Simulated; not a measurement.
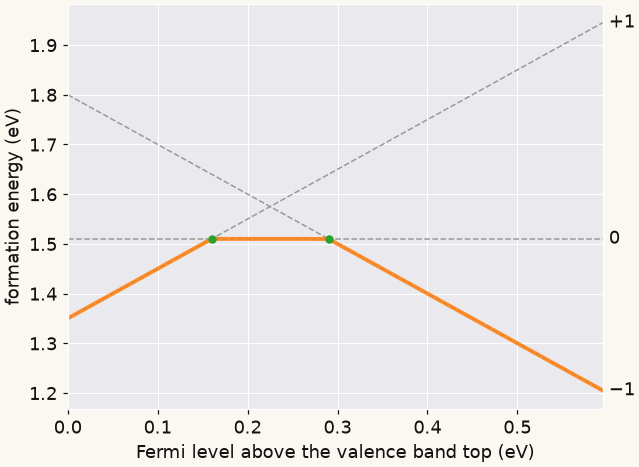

The figure shows the formation energy of each charge state against the Fermi level for interstitial (added H) in Te₂Mo. The thick line follows the lowest charge state; the axis spans the host's computed gap.

The given structure:
```yaml
crystal:
  lattice:
    - [3.49700, 0.00000, 0.00000]
    - [-1.74850, 3.02850, 0.00000]
    - [0.00000, 0.00000, 13.70220]
  atoms:
    - { symbol: Te, position: [0.33333, 0.66667, 0.11740] }
    - { symbol: Te, position: [0.66667, 0.33333, 0.61740] }
    - { symbol: Te, position: [0.66667, 0.33333, 0.88260] }
    - { symbol: Te, position: [0.33333, 0.66667, 0.38260] }
    - { symbol: Mo, position: [0.33333, 0.66667, 0.75000] }
    - { symbol: Mo, position: [0.66667, 0.33333, 0.25000] }
```

How it was computed, with an electronic-structure code: charge states of a point defect in a periodic supercell, each relaxed, energies over the elements' standard states with the Fermi level at the host's valence band top, point-charge and potential alignment terms added, no band filling term, levels over that top; plane waves with PAW datasets; energies extrapolated to zero smearing. Level: PBE with D3(BJ), allowed.

- host atoms in supercell: 42
- wave cutoff: 420 eV
- k mesh: 2×2×2
- occupations: Gaussian
- smearing width: 0.01 eV
- k shift: (0, 0, 0) (mesh steps)
- start displacement: 0 Å
- defect kind: interstitial
- added element: H
- defect place: (0, 0, 0.5) (fraction of the host cell vector)
- host gap: 0.595 eV
- static dielectric xx yy zz: (22.47, 22.47, 13.2)

Q: Where do the charge transition levels lie?

A: The stable charge changes at 0.16 eV (+1/0) and 0.29 eV (0/−1) above the valence band top.

Q: Which charge is stable in p-type, intrinsic and n-type conditions?

A: Of the charges run, the lowest is +1 at the valence band top, −1 at mid-gap and −1 at the conduction band bottom, 0.59 eV higher.

Keep in mind: a crossing between the sampled k points may be missed; charged cell in a neutralising background; coarse k mesh; fractional moment from partly filled bands; narrow smearing for a metal; small supercell; symmetry that the supercell leaves at the site kept.

The computed values:

```
charge  formation energy with the Fermi level at the valence band top (eV)
    +1                                                                1.35
     0                                                                1.51
    -1                                                                1.80
```

Wall time of the runs: PBE+D3(BJ) single point (42 atoms), 14 s on 4 threads of Intel Xeon 6975P-C (Granite Rapids); PBE+D3(BJ) relaxation (3 runs, 43 atoms), 38 s to 2.2 min each on 4 threads of AMD EPYC 9R45 (Zen 5). Launch command: `dft run input.yaml --threads 4 --pin off --max-ram 10240MiB --backend cpu --events-out ev --progress --plain --runs-dir out`. The times give a sense of scale, and aren't a controlled comparison. The machines were shared with other jobs. The program was a development build.
